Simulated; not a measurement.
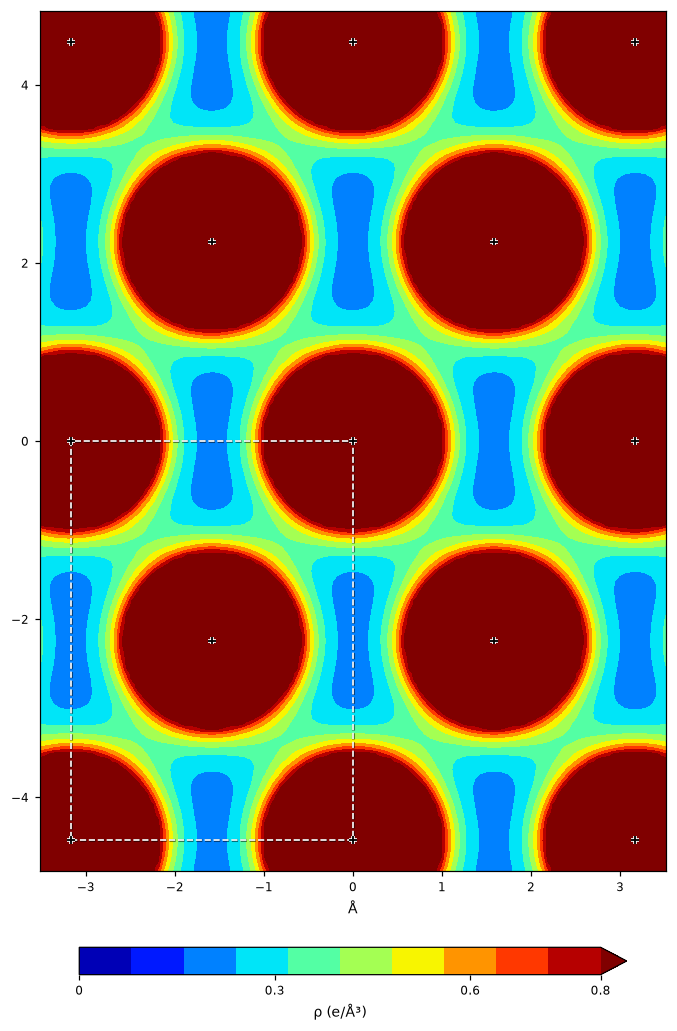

The valence electron density on a plane through atoms (crosses mark nuclei in the plane).

The calculation used DFT PBEsol, scalar-relativistic, plane waves, PAW.

Candidates:
A. WS2, a = 3.18 Å, b = 3.18 Å, c = 16.61 Å, α = 90.00°, β = 90.00°, γ = 120.00°. Space group P-6m2; a structure from a database of computed crystals, not necessarily the ambient phase; changed on purpose from its base cell (strain -0.0200 x Voigt [0, 0, 1, 0, 0, 0], atoms carried along); not relaxed (largest force 0.5 eV/Å).
B. Pt, a = 3.17 Å, b = 3.17 Å, c = 3.17 Å, α = 90.00°, β = 90.00°, γ = 90.00°. Space group Im-3m; a cell that goes back to a database of computed crystals (as listed there, or changed since), not necessarily the ambient phase; computed pressure about −11 GPa in this cell.

Which system is this?

Answer. Candidate B: Pt on the (011̄) plane of the conventional cell, which holds Pt. Pt–Pt (2.74 Å): the density is about 0.39 e/Å³ at the midpoint.

Time and hardware: of two timed runs behind this (PBEsol single point), the shorter needed 3 s of wall time and the longer 5.7 s, on one thread of Intel Xeon 6975P-C (Granite Rapids) or Intel Xeon Platinum 8488C (Sapphire Rapids). The hosts were shared with other jobs. The program was a development build.
